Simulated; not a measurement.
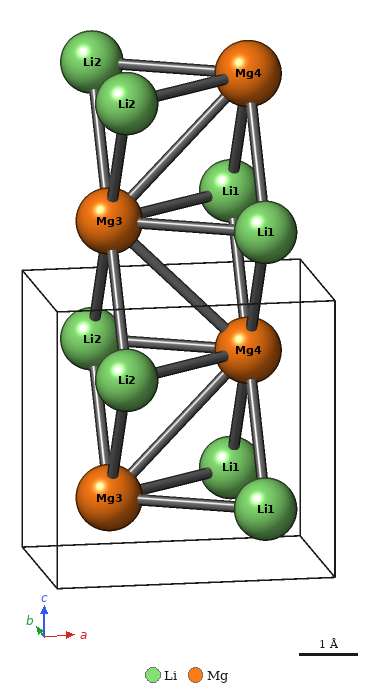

The starting point is a symmetric starting cell of LiMg. The picture is a ball-and-stick view of the cell of the calculation, repeated 1 × 1 × 2 with one cell outlined, seen slightly off an axis.

The calculation used DFT PBEsol, scalar-relativistic, plane waves, PAW. (plane-wave cutoff 420 eV; k-point mesh 8 × 12 × 8; occupations gaussian; smearing width 0.1 eV; no spin polarisation)

Now this is done to it. The cell is strained by +5.6 % along a, −3.0 % along b, −3.7 % along c (volume −1.4 %) and atoms are displaced by up to 0.07 Å (root mean square over those that move 0.06 Å) relative to the cell: Li1 0.04 Å along −c, Mg4 0.07 Å along +c. No relaxation follows. The starting cell wasn't computed here and needn't be at equilibrium, so the pressure needn't be due to the change alone.

**What does the calculation give for the changed structure?**

The pressure is 0.3 GPa (not all of it need come from the change, since the unchanged cell can be under pressure at this level too). The principal stresses (compression positive) are 3.0 GPa along c, 1.5 GPa along b, −3.6 GPa along a. The largest forces, 0.3 eV/Å, act on Mg3 and Mg4; on Mg3 it points along +c. The forces point straight back along the displacements (cosine −0.99). Among the bonded contacts that change: Li–Mg 2.975 → 2.786 to 3.060 Å, Mg–Mg 3.524 → 3.653 Å, Mg–Mg 3.340 → 3.240 Å, Mg–Mg 3.439 → 3.388 Å. The space group stays Pmma (No. 51).

The changed structure in the same view:

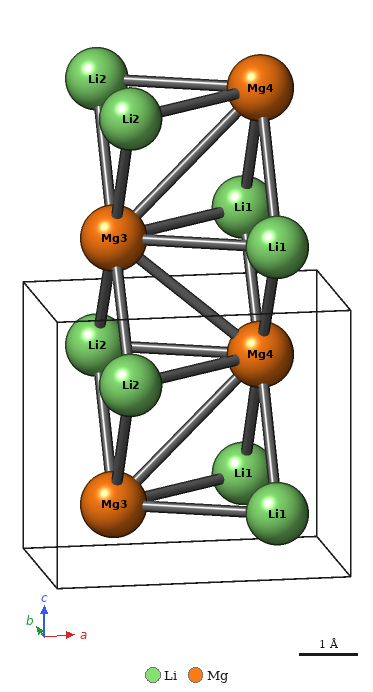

Time and hardware: the PBEsol single point behind this (4 atoms in its input) took 18 s (wall time) on one thread (processor not recorded). The command was `dft run input.yaml --threads 1 --pin off --max-ram 1331MiB --backend cpu --events-out ev --progress --plain --runs-dir out`. The program was a development build.
